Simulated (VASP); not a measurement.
# TiC (slab): what the fields show

Input

```
SYSTEM = TiC
PREC = Accurate ; ENCUT = 520
EDIFF = 1E-6 ; ISMEAR = 1
SIGMA = 0.1 ; LREAL = .False.
LASPH = .True. ; NELM = 80
ALGO = Normal ; ISIF = 2
LWAVE = .False. ; LCHARG = .True.
LDIPOL = .True. ; IDIPOL = 3
DIPOL = 0.5 0.5 0.500 ; GGA = PS
LVHAR = .True. ; LVACPOTAV = .True.
KPAR = 8
```

Run with:

```sh
cat potpaw_PBE.64/Ti_sv/POTCAR potpaw_PBE.64/C/POTCAR > POTCAR
mpirun -np 8 vasp_std > vasp.out
```

Method: Kohn-Sham DFT of a periodic cell, PBEsol, VASP PAW PBE potentials, recommended (VASP).

The density is the valence pseudo-density of a PAW calculation; it isn't the true density close to the nuclei.

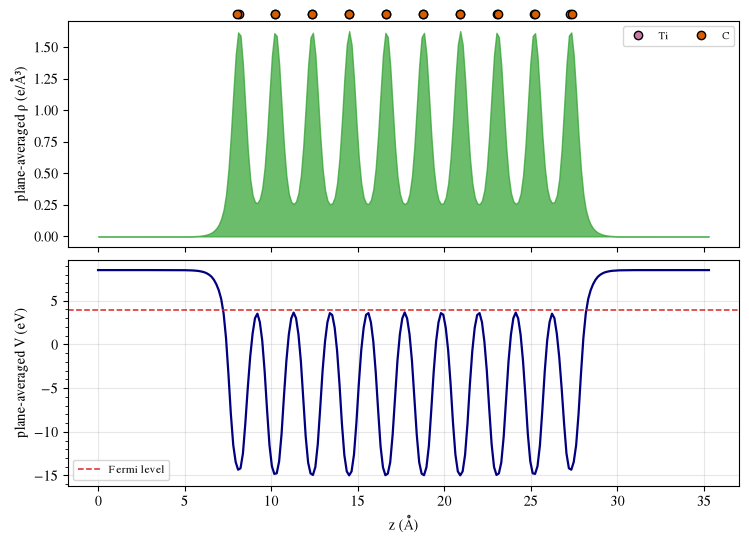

Figure 1. Plane average of the electrostatic potential energy of an electron and of the valence pseudo-density across the slab. Circles mark the heights of the atoms.

### How far above the Fermi level of the calculation is the vacuum level?

4.6 eV.

### What are the slab's thickness and the vacuum gap?

The outermost nuclei are 19.3 Å apart, in 10 atomic planes; the rest of the cell's height, 16.1 Å, is vacuum.

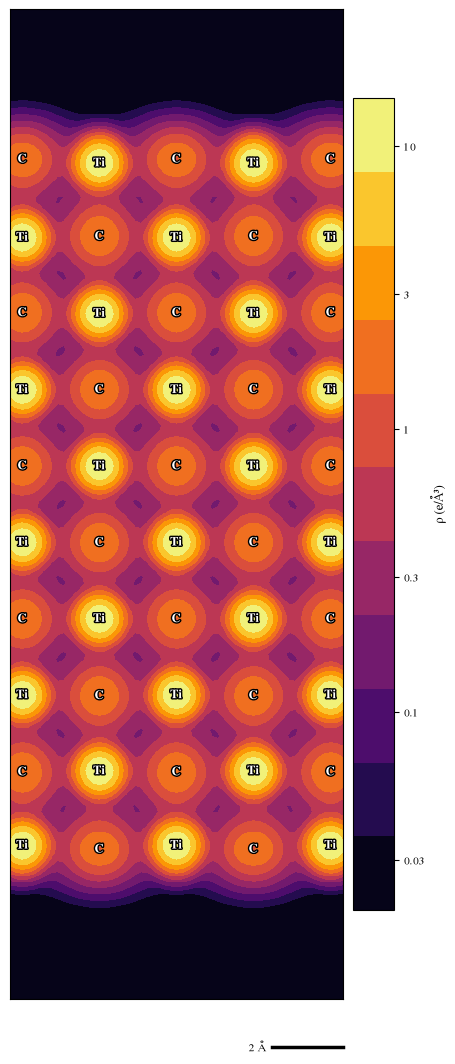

Figure 2. Valence electron density on the (110) plane of the calculation cell, a cut from vacuum to vacuum.

### Describe what can be read from this map.

The plane passes through Ti and C nuclei.
Ti–C (2.06 Å): ρ is about 0.65 e/Å³ halfway.
Ti–C (2.11 Å): ρ is about 0.57 e/Å³ halfway.
Ti–C (2.16 Å): ρ is about 0.51 e/Å³ halfway.
The density dies away to nearly zero in the vacuum.

Run time: the VASP run behind this needed 3.9 min on 8 MPI ranks of Intel Xeon 6975P-C (Granite Rapids). The host was shared, so the time is rough.
